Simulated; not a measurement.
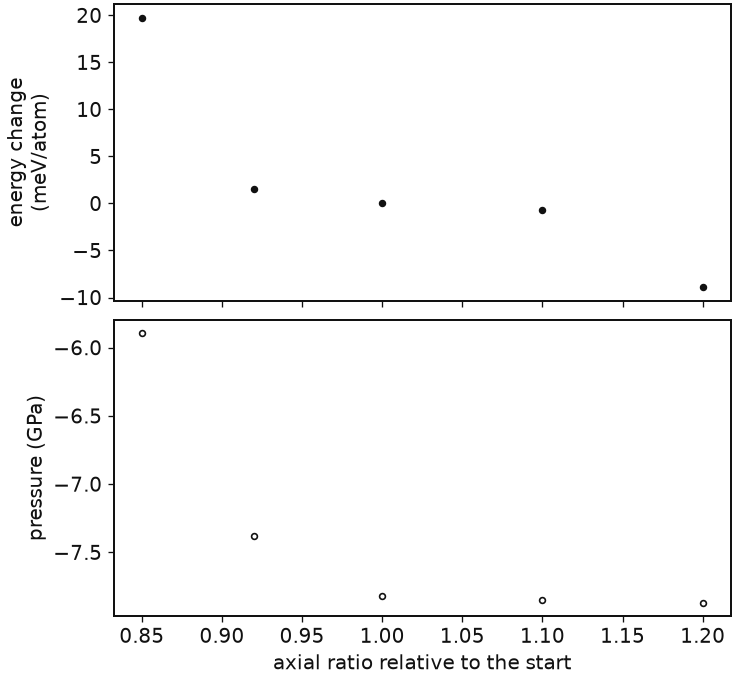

The plot gives the computed energy change and pressure against relative axial ratio for Cu, space group I4/mmm (No. 139).

Cell as given: a = 2.461 Å, b = 2.461 Å, c = 2.461 Å, α = 108.22°, β = 108.22°, γ = 112.01°; 1 atom.

Calculation: deformation of a crystal at fixed volume, lengths along the axis scaled against those across it, fractional coordinates fixed, by plane-wave density functional theory with PAW datasets, free energies less that of the undisturbed cell, pressure positive in compression; scalar-relativistic. Level: LDA, no spin polarisation.

```
       setting                              value
   wave cutoff                             420 eV
        k mesh                           26×26×26
   occupations                           Gaussian
smearing width                            0.15 eV
       k shift             (0, 0, 0) (mesh steps)
         start                           as given
          path                         tetragonal
axis direction  (0, 0, 1) (Cartesian unit vector)
```

Give the values behind the plot as a table.

```tsv
axial ratio relative to the start	energy change (meV/atom)	pressure (GPa)
0.85	19.74	-5.894
0.92	1.49	-7.377
1.00	0.00	-7.820
1.10	-0.67	-7.847
1.20	-8.91	-7.869
```

Caveats: reference crystal is not relaxed; the atomic fractions, and in a volume scan the shape, are frozen while scaling, which makes layered, chain and framework solids too stiff.

Timing: 5 of the runs behind this (LDA single point) took 20 s of wall time each, on one thread (processor not recorded). The program was a development build.
